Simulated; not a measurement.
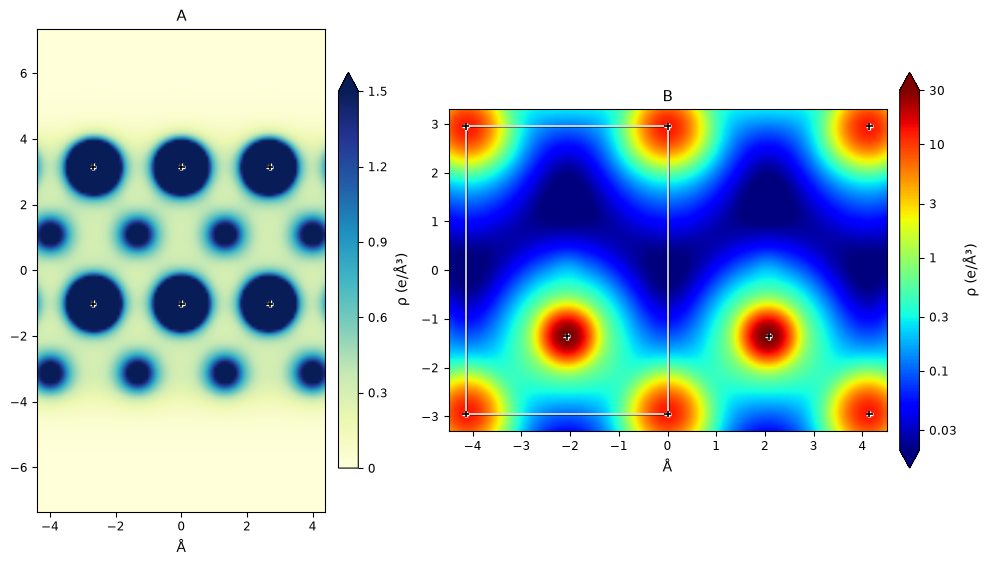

The valence charge density (pseudo) of 2 systems, each on a plane through atoms (crosses mark nuclei in the plane).

Method: DFT PBEsol, scalar-relativistic, plane waves, PAW.

System 1: Ru (slab), the (100) plane of the calculation cell, a cut from vacuum to vacuum. Relaxed with some atoms or directions held in place (force components of up to 0.7 eV/Å remain); computed without spin polarisation.

```yaml
crystal:
  lattice:
    - [2.68952, 0.00000, 0.00000]
    - [-1.34476, 2.32920, 0.00000]
    - [0.00000, 0.00000, 23.37788]
  atoms:
    - { symbol: Ru, position: [0.66667, 0.33333, 0.36359] }
    - { symbol: Ru, position: [0.33333, 0.66667, 0.45453] }
    - { symbol: Ru, position: [0.66667, 0.33333, 0.54510] }
    - { symbol: Ru, position: [0.33333, 0.66667, 0.63300] }
```

System 2: InGaAs2, the (010) plane of the conventional cell. Space group P-4m2; a cell that goes back to a database of computed crystals (as listed there, or changed since), not necessarily the ambient phase.

```xyz
4
Lattice="4.1441 0.0000 0.0000 0.0000 4.1441 0.0000 0.0000 0.0000 5.9040" Properties=species:S:1:pos:R:3 pbc="T T T"
In    0.0000    0.0000    2.9520
Ga    2.0721    2.0721    0.0000
As    2.0721    0.0000    4.5444
As    0.0000    2.0721    1.3596
```

> Match each panel to its system.

Panel A is system 1, Ru: the plane holds Ru. Ru–Ru (2.69 Å): ρ is about 0.4 e/Å³ halfway. Panel B is system 2, InGaAs2: the plane holds In and As. In–As (2.61 Å): ρ is about 0.42 e/Å³ halfway.

Wall-clock times with 4 atoms in the input: PBEsol single point, 12 s on one thread of Intel Xeon 6975P-C (Granite Rapids); PBEsol relaxation, 33 s on one thread of AMD EPYC 7R13 (Zen 3). Launch command: `dft run input.yaml --threads 1 --pin off --max-ram 2560MiB --backend cpu --events-out ev --progress --plain --runs-dir out`. Each time covers all that its run computed. The hosts were shared with other jobs. The program was a development build.
